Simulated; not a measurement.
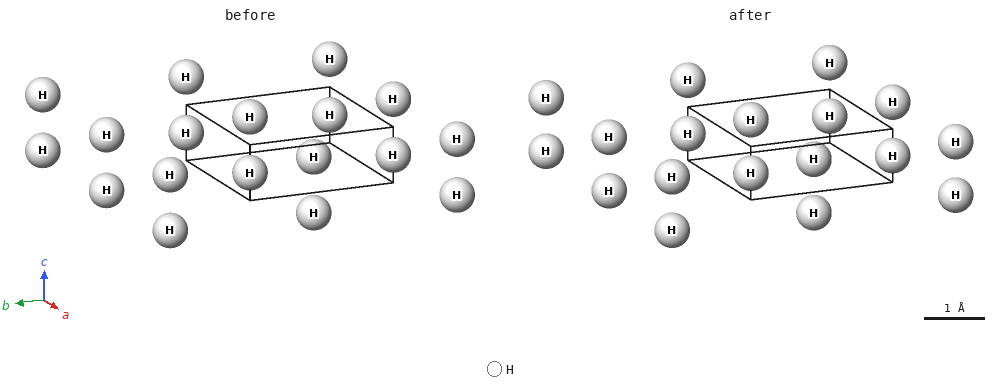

Left: a symmetric starting cell of H. Right: the same structure after one change, at the same scale. The picture is a ball-and-stick view of the cell of the calculation, repeated 2 × 2 × 2 with one cell outlined, seen from a free direction.

Theory: DFT PBE, scalar-relativistic, plane waves, PAW. Settings: plane-wave cutoff 420 eV; k-point mesh 14 × 14 × 34; occupations gaussian; smearing width 0.05 eV; no spin polarisation.

Which change leads from the left to the right?

The cell is strained by −4.2 % along c and −1.2 % across it (volume −6.4 %), the atoms keeping their fractional coordinates. No relaxation follows. The starting cell wasn't computed here and needn't be at equilibrium, so the pressure needn't be due to the change alone.

How do the computed properties respond?

The pressure is 7.3 GPa (not all of it need come from the change, since the unchanged cell can be under pressure at this level too). The principal stresses (compression positive) are 16.7 GPa along c and 2.6 GPa across it. All forces vanish by symmetry. The space group stays P4/mmm (No. 123).

The PBE single point behind this needed 2.9 s of wall time on one thread (processor not recorded). The program was a development build.
